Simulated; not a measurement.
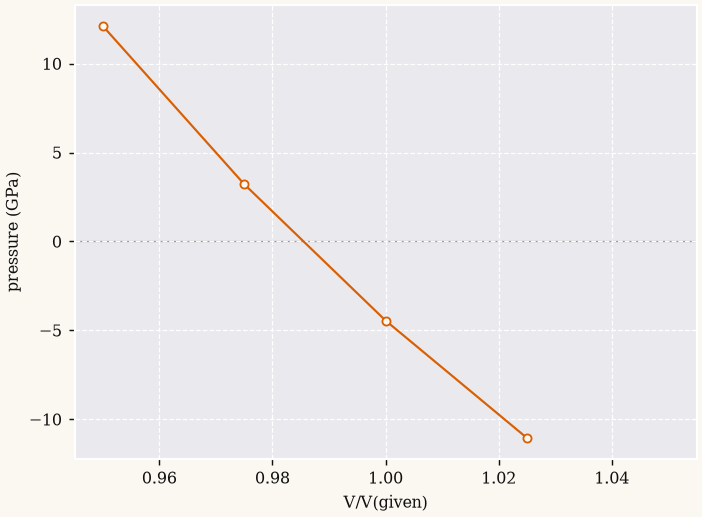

Plotted: pressure against V/V(given) for Ru, space group Fm-3m (No. 225).

Starting cell:
```yaml
crystal:
  lattice:
    - [0.00000, 1.91500, 1.91500]
    - [1.91500, 0.00000, 1.91500]
    - [1.91500, 1.91500, 0.00000]
  atoms:
    - { symbol: Ru, position: [0.00000, 0.00000, 0.00000] }
```

Calculation: periodic Kohn-Sham DFT of a crystal at fixed atoms, scaled to the stated factor times the given cell; pressure positive in compression. Level: PBE.

- method: frozen-core PAW
- relativity: scalar
- k mesh: 16×16×16
- occupations: Fermi–Dirac
- smearing width: 0.05 eV
- wave cutoff: 420 eV
- PAW set: soft_2

V(given) is 14.05 Å³/atom.

The point at V/V(given) 1.050 is left out of the plot. What does the calculation give there?

| V/V(given) | pressure (GPa) |
| --- | --- |
| 1.050 | −16.7 |

Cost: 5 timed runs behind this needed 1.7 to 5.9 s of wall time each (median 1.8 s), on one thread (processor not recorded). The program was a development build.
